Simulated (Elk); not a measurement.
**Run report: YTl, single-point calculation (part 1 of 2)**

The run: single-point calculation of YTl (4 atoms in the cell). Method and program: DFT, PBE, all-electron APW+lo, core hole, Dirac cores, scalar-relativistic bands, no spin polarisation (Elk 11.2.3 (patched build)).

The structure derives from an entry of the Crystallography Open Database. It belongs to a series of runs on one base structure; here: hole of 1 electron in 4f7/2 of atom 3 (Tl).

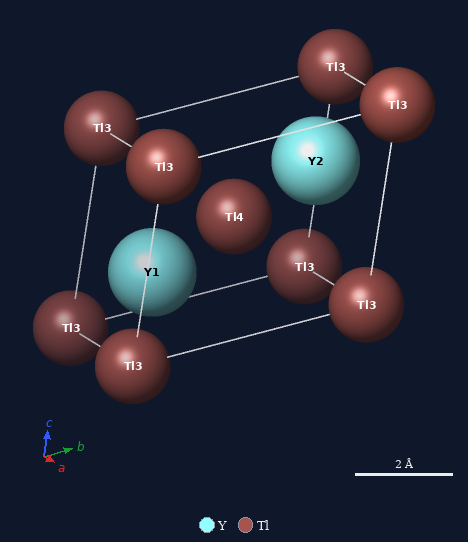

Figure 1. The structure as given in the input (spheres-only view of the cell of the calculation, seen slightly off an axis; atoms are numbered from 1 in the order of the input).

**Input file (elk.in)**
```
tasks
  0

xctype
  20

rgkmax
  7.0

gmaxvr
  12.0

lmaxapw
  8

lmaxo
  6

lmaxi
  3

nrmtscf
  1.5

nempty
  5

epspot
  1e-06

epsengy
  1e-05

maxscl
  120

lradstp
  4

swidth
  0.003

sppath
  './'

avec
  0.00000000000 7.08836269347 7.08836269347
  7.08836269347 0.00000000000 7.08836269347
  7.08836269347 7.08836269347 0.00000000000

atoms
  3
  'Y.in'
  2
  0.250000000000 0.250000000000 0.250000000000   0.000 0.000 0.000
  0.750000000000 0.750000000000 0.750000000000   0.000 0.000 0.000
  'Tl_h1.in'
  1
  0.000000000000 0.000000000000 0.000000000000   0.000 0.000 0.000
  'Tl.in'
  1
  0.500000000000 0.500000000000 0.500000000000   0.000 0.000 0.000

ngridk
  6 6 6
```

**Species file Y.in**
```
 'Y'                                        : spsymb
 'yttrium'                                  : spname
  -39.0000                                  : spzn
   162065.4503                              : spmass
  0.320256E-06    2.8000    59.8285    600    : rminsp, rmt, rmaxsp, nrmt
  14                                        : nstsp
   1   0   1   2.00000  T                   : nsp, lsp, ksp, occsp, spcore
   2   0   1   2.00000  T
   2   1   1   2.00000  T
   2   1   2   4.00000  T
   3   0   1   2.00000  T
   3   1   1   2.00000  T
   3   1   2   4.00000  T
   3   2   2   4.00000  T
   3   2   3   6.00000  T
   4   0   1   2.00000  F
   4   1   1   2.00000  F
   4   1   2   4.00000  F
   4   2   2   1.00000  F
   5   0   1   2.00000  F
   1                                        : apword
    0.1500   0  F                           : apwe0, apwdm, apwve
   0                                        : nlx
   5                                        : nlorb
   0   2                                    : lorbl, lorbord
    0.1500   0  F                           : lorbe0, lorbdm, lorbve
    0.1500   1  F
   1   2                                    : lorbl, lorbord
    0.1500   0  F                           : lorbe0, lorbdm, lorbve
    0.1500   1  F
   2   2                                    : lorbl, lorbord
    0.1500   0  F                           : lorbe0, lorbdm, lorbve
    0.1500   1  F
   0   2                                    : lorbl, lorbord
    0.1500   0  F                           : lorbe0, lorbdm, lorbve
   -1.7619   0  T
   1   2                                    : lorbl, lorbord
    0.1500   0  F                           : lorbe0, lorbdm, lorbve
   -1.0082   0  T
```

**Species file Tl.in**
```
 'Tl'                                       : spsymb
 'thallium'                                 : spname
  -81.0000                                  : spzn
   372567.9643                              : spmass
  0.222222E-06    3.0200    52.0168    700    : rminsp, rmt, rmaxsp, nrmt
  23                                        : nstsp
   1   0   1   2.00000  T                   : nsp, lsp, ksp, occsp, spcore
   2   0   1   2.00000  T
   2   1   1   2.00000  T
   2   1   2   4.00000  T
   3   0   1   2.00000  T
   3   1   1   2.00000  T
   3   1   2   4.00000  T
   3   2   2   4.00000  T
   3   2   3   6.00000  T
   4   0   1   2.00000  T
   4   1   1   2.00000  T
   4   1   2   4.00000  T
   4   2   2   4.00000  T
   4   2   3   6.00000  T
   4   3   3   6.00000  T
   4   3   4   8.00000  T
   5   0   1   2.00000  T
   5   1   1   2.00000  F
   5   1   2   4.00000  F
   5   2   2   4.00000  F
   5   2   3   6.00000  F
   6   0   1   2.00000  F
   6   1   1   1.00000  F
   1                                        : apword
    0.1500   0  F                           : apwe0, apwdm, apwve
   0                                        : nlx
   5                                        : nlorb
   0   2                                    : lorbl, lorbord
    0.1500   0  F                           : lorbe0, lorbdm, lorbve
    0.1500   1  F
   1   2                                    : lorbl, lorbord
    0.1500   0  F                           : lorbe0, lorbdm, lorbve
    0.1500   1  F
   2   2                                    : lorbl, lorbord
    0.1500   0  F                           : lorbe0, lorbdm, lorbve
    0.1500   1  F
   1   2                                    : lorbl, lorbord
    0.1500   0  F                           : lorbe0, lorbdm, lorbve
   -2.5798   0  T
   2   2                                    : lorbl, lorbord
    0.1500   0  F                           : lorbe0, lorbdm, lorbve
   -0.5217   0  T
```

Launch command:
```bash
OMP_NUM_THREADS=1 elk
```

**Standard output**
```
┌─────────────────────────────────┐
│ Elk code version 11.2.3 started │
└─────────────────────────────────┘

Info(readinput): the functional depends on the density's gradient
 twice the muffin-tin radial points are taken where nrmtscf is not given

┌──────────────────┐
│ Current task : 0 │
└──────────────────┘

┌──────────────────┐
│ Elk code stopped │
└──────────────────┘
```

**INFO.OUT (set-up, first and last loops)**
```
┌─────────────────────────┐
│ Elk code version 11.2.3 │
└─────────────────────────┘

All units are atomic (Hartree, Bohr, etc.)

┌─────────────────────────────────────────────────┐
│ Ground-state run starting from atomic densities │
└─────────────────────────────────────────────────┘

Lattice vectors :
   0.000000000       7.088362693       7.088362693
   7.088362693       0.000000000       7.088362693
   7.088362693       7.088362693       0.000000000

Reciprocal lattice vectors :
 -0.4432042757      0.4432042757      0.4432042757
  0.4432042757     -0.4432042757      0.4432042757
  0.4432042757      0.4432042757     -0.4432042757

Unit cell volume      :    712.3079463
Brillouin zone volume :   0.3482345167

Muffin-tin inner radius fraction :   0.1000000000E-01

Nuclei treated as point charges

Species : 1 (Y)
 parameters loaded from : Y.in
 name : yttrium
 nuclear charge    :   -39.00000000
 electronic charge :    39.00000000
 atomic mass :    162065.4503
 muffin-tin radius :    2.800000000
 number of radial points in muffin-tin :    897
 inner part over the whole radius :   0.9957085713E-02
 number on inner part of muffin-tin    :    645
 approximate nuclear radius :   0.8135895711E-04
 number of mesh points to nuclear radius :    326
 atomic positions (lattice), magnetic fields (Cartesian) :
  1 :   0.25000000  0.25000000  0.25000000    0.00000000  0.00000000  0.00000000
  2 :  -0.25000000 -0.25000000 -0.25000000    0.00000000  0.00000000  0.00000000

Species : 2 (Tl_h1)
 parameters loaded from : Tl_h1.in
 name : thallium
 nuclear charge    :   -81.00000000
 electronic charge :    81.00000000
 atomic mass :    372567.9643
 muffin-tin radius :    3.020000000
 number of radial points in muffin-tin :   1049
 inner part over the whole radius :   0.9802443335E-02
 number on inner part of muffin-tin    :    761
 approximate nuclear radius :   0.1043008296E-03
 number of mesh points to nuclear radius :    409
 atomic positions (lattice), magnetic fields (Cartesian) :
  1 :   0.00000000  0.00000000  0.00000000    0.00000000  0.00000000  0.00000000

Species : 3 (Tl)
 parameters loaded from : Tl.in
 name : thallium
 nuclear charge    :   -81.00000000
 electronic charge :    81.00000000
 atomic mass :    372567.9643
 muffin-tin radius :    3.020000000
 number of radial points in muffin-tin :   1049
 inner part over the whole radius :   0.9802443335E-02
 number on inner part of muffin-tin    :    761
 approximate nuclear radius :   0.1043008296E-03
 number of mesh points to nuclear radius :    409
 atomic positions (lattice), magnetic fields (Cartesian) :
  1 :   0.50000000  0.50000000  0.50000000    0.00000000  0.00000000  0.00000000

Total number of atoms per unit cell :    4
Total muffin-tin volume :    414.6534359
 ratio of muffin-tin to unit cell volume :   0.5821266463

Spin treatment :
 spin-unpolarised

Number of Bravais lattice symmetries :   48
Number of crystal symmetries         :   48
Crystal has inversion symmetry
Real symmetric eigensolver will be used

k-point grid :      6     6     6
k-point offset :    0.000000000       0.000000000       0.000000000
k-point set is reduced with full crystal symmetry group
Total number of k-points :       16

Muffin-tin radius times maximum |G+k| :    7.000000000
 using average radius
Maximum |G+k| for APW functions       :    2.405498282
Maximum (1/2)|G+k|²                   :    2.893210992
Maximum |G| for potential and density :    12.00000000
Constant for pseudocharge density :    9
 order of it for each species :   16  16  16
 order of it for pair densities of each species (exact exchange by exxq0 0: 16) :    9  10  10
Radial integration step length :    4

G-vector grid sizes :     40    40    40
Number of G-vectors :    20827

Maximum angular momentum used for
 APW functions            :    8
 outer part of muffin-tin :    6
 inner part of muffin-tin :    3

Total nuclear charge    :   -240.0000000
Total core charge       :    179.0000000
Total valence charge    :    61.00000000
Total excess charge     :    0.000000000
Total electronic charge :    240.0000000

Effective Wigner radius, rₛ :   0.8915026656

Number of empty states         :     20
Total number of valence states :     51
Total number of core states    :    180

Third-order local-orbitals added for an l without core states : T
Total number of local-orbitals :     60

Exchange-correlation functional :     20     0     0
 Perdew-Burke-Ernzerhof, Phys. Rev. Lett. 77, 3865 (1996)
 gradient requirement :    1
 generalised gradient approximation (GGA)

Smearing type :    3
 Fermi-Dirac
Smearing width :   0.3000000000E-02
Effective electronic temperature (K) :    947.3250744

Mixing type :    3
 Broyden mixing, J. Phys. A: Math. Gen. 17, L317 (1984)

Kohn-Sham potential initialised from atomic data

┌──────────────────────────────┐
│ Self-consistent loop started │
└──────────────────────────────┘

┌─────────────────┐
│ Loop number : 1 │
└─────────────────┘

Energies :
 Fermi                       :     0.14772199583204
 sum of occupied eigenvalues :     -29110.240763693
 electron kinetic            :      54004.037037681
 core electron kinetic       :      53415.443068598
 Coulomb                     :     -100367.00645250
 Coulomb potential           :     -81832.827316507
 nuclear-nuclear             :     -3949.8077198387
 electron-nuclear            :     -111081.44974885
 Hartree                     :      14664.251016190
 Madelung                    :     -59450.592794247
 xc potential                :     -1281.4504848668
 exchange                    :     -968.07761137377
 correlation                 :     -13.919976786503
 electron entropic           :    -0.28513807743598E-02
 total energy                :     -47344.969854361

Charges :
 core                        :    179.0000000
 valence                     :    61.00000000
 interstitial                :    5.318137106
 muffin-tins (core leakage)
  species : 1 (Y)
   atom 1                    :    37.19628602     (  0.1312056202E-05)
   atom 2                    :    37.19628602     (  0.1312056202E-05)
  species : 2 (Tl_h1)
   atom 1                    :    80.02088367     (  0.5041379737E-05)
  species : 3 (Tl)
   atom 1                    :    80.26840719     (  0.9489585523E-05)
 total in muffin-tins        :    234.6818629
 total calculated charge     :    239.9995884
 total charge                :    240.0000000
 error                       :   0.4116126422E-03

┌─────────────────┐
│ Loop number : 2 │
└─────────────────┘

Energies :
 Fermi                       :     0.14878030221644
 sum of occupied eigenvalues :     -29110.256445967
 electron kinetic            :      54003.481875964
 core electron kinetic       :      53414.945902926
 Coulomb                     :     -100367.23699568
 Coulomb potential           :     -81832.578247605
 nuclear-nuclear             :     -3949.8077198387
 electron-nuclear            :     -111082.15078634
 Hartree                     :      14664.721510491
 Madelung                    :     -59450.947871882
 xc potential                :     -1281.1600743249
 exchange                    :     -968.08847015494
 correlation                 :     -13.920064186776
 electron entropic           :    -0.28477766536363E-02
 total energy                :     -47345.766501839
```

The Elk run behind this (4 atoms in its input) needed 13 s (wall time) on one thread of Intel Xeon 6975P-C (Granite Rapids). The host was shared, so the time is rough.
